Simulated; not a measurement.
**A series of single points on Cs**

System: Cs (Immm, 1 atom in the cell).
Method: DFT LDA, scalar-relativistic, plane waves, PAW, no spin polarisation.

The 5 runs differ only in the geometry, by a strain of the cell at fixed fractional positions. Against run 3, the strain is εyy = η. The structure derives from a Materials Project entry.

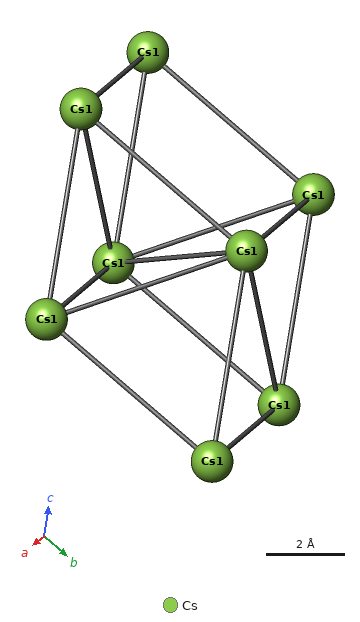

Figure 1. The structure of run 3 (ball-and-stick view of the cell of the calculation, seen slightly off an axis; atoms are numbered from 1 in the order of the input).

## Input of run 3
```yaml
crystal:
  lattice:
    - [-2.75007546, 2.7913265919, 4.09723898]
    - [2.75007546, -2.7913265919, 4.09723898]
    - [2.75007546, 2.7913265919, -4.09723898]
  atoms:
    - { symbol: Cs, position: [0.0, 0.0, 0.0] }
basis:
  ecutwfc: 420
kpoints:
  mp_grid: { grid: [12, 12, 12] }
hamiltonian:
  xc: lda
scf:
  occupations: { method: gaussian, width: 0.15 }
output:
  forces: true
  stress: true
  eigenvalues: true
```

Run 2 differs from it as follows:
```diff
-    - [-2.75007546, 2.7913265919, 4.09723898]
-    - [2.75007546, -2.7913265919, 4.09723898]
-    - [2.75007546, 2.7913265919, -4.09723898]
+    - [-2.75007546, 2.6675731962, 4.09723898]
+    - [2.75007546, -2.6675731962, 4.09723898]
+    - [2.75007546, 2.6675731962, -4.09723898]
```

## Results, with one run withheld

| run | strain parameter η (%) | free energy per atom, from the lowest run given (meV) | pressure (GPa) |
| --- | --- | --- | --- |
| 1 | −7.3892 | 0.00 | −0.34 |
| 2 | −4.4335 | ? | ? |
| 3 | 0.0000 | 19.71 | −0.42 |
| 4 | 2.9557 | 30.09 | −0.44 |
| 5 | 4.4335 | 35.64 | −0.45 |

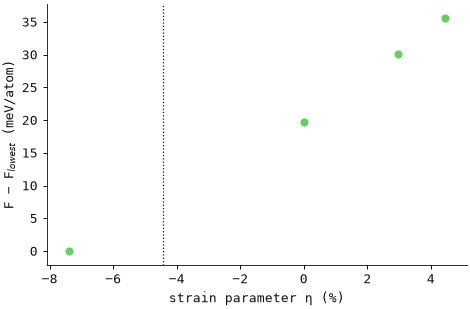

Figure 2. Free energy per atom of the runs given; the dotted line marks run 2.

Estimate the energy of run 2 from the others.

A quadratic polynomial in the coordinate, fitted to the 4 runs given, misses them by at most 0.07 meV per atom. With x = η − 0.0000, it reads F = 19.74 + 3.2488 x + 0.078057 x² (meV per atom). At run 2 it gives 6.87 meV per atom, and the run itself gives 6.56. The fit has no minimum inside this range.

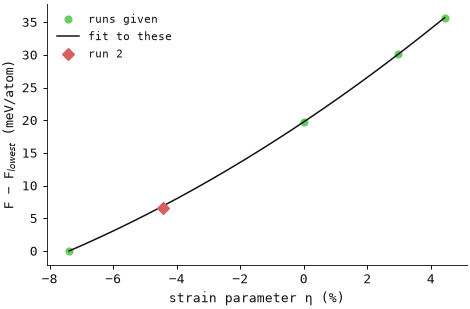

Figure 3. The fit and the withheld run.

## Output, shortened to warnings, some set-up lines, iterations and results (run 2)
```
Basis set: ecut = 420 eV, 2357 PW (Γ)
Symmetry: 8 space group operations
k-points: 280 of 1728
Initial density: superposition of atomic densities (neutral atoms: chi_scale 0, normalization atom), corrected by the library's trained network
[...]
SCF iter   1: F=—  HF=-5504.840521 eV  |F-HF|=—  |Δ(HF+E_count)|=         —  Δρ=1.73e-3  dr2=2.14e-3  ethr=1.77e-3  ⟨swp⟩=5.9  Hψ=19958  notcnv=0
SCF iter   2: F=—  HF=-5504.839827 eV  |F-HF|=—  |Δ(HF+E_count)|=   6.94e-4  Δρ=9.39e-4  dr2=6.88e-4  ethr=2.38e-5  ⟨swp⟩=2.6  Hψ=6005  notcnv=0
SCF iter   3: F=—  HF=-5504.839816 eV  |F-HF|=—  |Δ(HF+E_count)|=   1.15e-5  Δρ=1.50e-4  dr2=5.51e-5  ethr=7.65e-6  ⟨swp⟩=2.0  Hψ=3637  notcnv=0
SCF iter   4: F=—  HF=-5504.839837 eV  |F-HF|=—  |Δ(HF+E_count)|=   2.15e-5  Δρ=6.78e-5  dr2=1.24e-5  ethr=6.12e-7  ⟨swp⟩=2.0  Hψ=3033  notcnv=0
SCF iter   5: F=—  HF=-5504.839841 eV  |F-HF|=—  |Δ(HF+E_count)|=   3.87e-6  Δρ=2.84e-5  dr2=2.11e-6  ethr=1.38e-7  ⟨swp⟩=1.6  Hψ=2722  notcnv=0
SCF iter   6: F=-5504.839841 eV  HF=-5504.839841 eV  |F-HF|=1.09e-8  |Δ(HF+E_count)|=   2.22e-7  Δρ=5.03e-6  dr2=6.36e-8  ethr=1.11e-9  ⟨swp⟩=4.0  Hψ=13598  notcnv=0
SCF 1 converged in 6 iterations: F = -5504.839841 eV  dr2 = 6.36e-8
SCF converged after 6 iterations
Free energy (F): -5504.839841 eV
Harris-Foulkes:  -5504.839841 eV  (|F-HF|=1.09e-8)
Internal energy: -5504.825738 eV  (E = F + TS)
E sigma→0 (E₀):  -5504.832790 eV
Entropy (-TS):   -0.014103 eV (-14.103 meV/atom)
Fermi energy:    1.812686 eV
--- Per-component energies (eV) ---
  E_band       = -95.930086
  E_kinetic    = 140.774591
  E_local      = -404.881641  (includes V_loc(G=0)·N_el)
  E_nonlocal   = 32.682700
  E_hartree    = 141.556891
  E_xc         = -171.042625
  E_vxc        = -124.307718  (∫ρ·V_xc dr)
  E_paw        = -4902.980656  (= ΣΔE_a)
  E_vpaw       = -23.307794  (= ΣTr[D̂ρ^β])
  E_aug_tail   = -0.000001  (compensation charges beyond the density's cutoff)
  E_ewald      = -341.205553
  E_core_change = 0.270556  (= ΣΔE_core)
  E_smearing   = -0.014103  (= −TS)
  E_closure    = 0.000000  (closes the sum)
  Σ components = -5504.839841   (vs F -5504.839841, Δ=0.00e0)
--- Forces (eV/Å), atoms counted from 1 ---
  atom   1  Cs     0.00000000     0.00000000     0.00000000
  max |Σ_I F_I| component: 9.86e-32 eV/Å
--- Stress (GPa, compression-positive) ---
       -0.392510       0.000000       0.000000
        0.000000      -0.325880       0.000000
        0.000000       0.000000      -0.405507
  P = ⅓ Tr σ = -0.3746 GPa (-3.746 kbar)
```

Time and hardware: 5 timed runs behind this (LDA single point) took 14 to 17 s of wall time each (median 15 s), on one thread (processor not recorded). The program was a development build.
